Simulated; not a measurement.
```
CELL_PARAMETERS angstrom
4.06700 0.00000 0.00000
0.00000 4.06700 0.00000
0.00000 0.00000 9.06300
ATOMIC_POSITIONS crystal
La 0.50000 0.00000 0.13612
La 0.00000 0.50000 0.86388
Ag 0.00000 0.00000 0.50000
Ag 0.50000 0.50000 0.50000
S 0.50000 0.00000 0.69432
S 0.00000 0.50000 0.30568
O 0.00000 0.00000 0.00000
O 0.50000 0.50000 0.00000
```

Space group P4/nmm.

Theory: DFT r2SCAN, scalar-relativistic, plane waves, PAW.

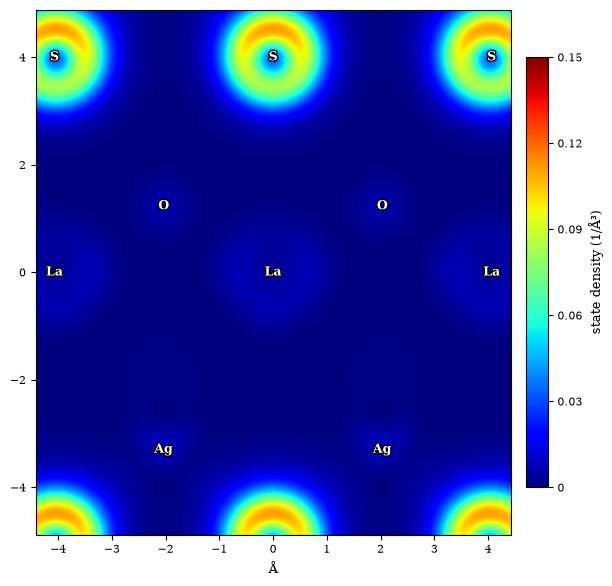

LaAgSO. Density of the Kohn–Sham states from −12.57 to −12.11 eV about the valence-band maximum (a separate group of bands (semicore or deep states)), scaled to one electron a cell: a map on the (100) plane of the conventional cell.

In a PAW calculation such maps are meaningful between the atoms, not at the nuclei.

Q: Describe these states.

A: Projected on a minimal set of atomic orbitals (Löwdin), they are S 3s (80 %).
In space (atomic cells sized by Bader volumes) the density divides as S about 85 %, Ag little, La little and O little.
It nearly vanishes midway along the shortest La–O contact.
The group holds 4 electrons when full, in the cell of the calculation (8 atoms).

The run took 31 s on 2 threads of Arm Neoverse N1, with other jobs on the host, peak memory 0.8 GiB.
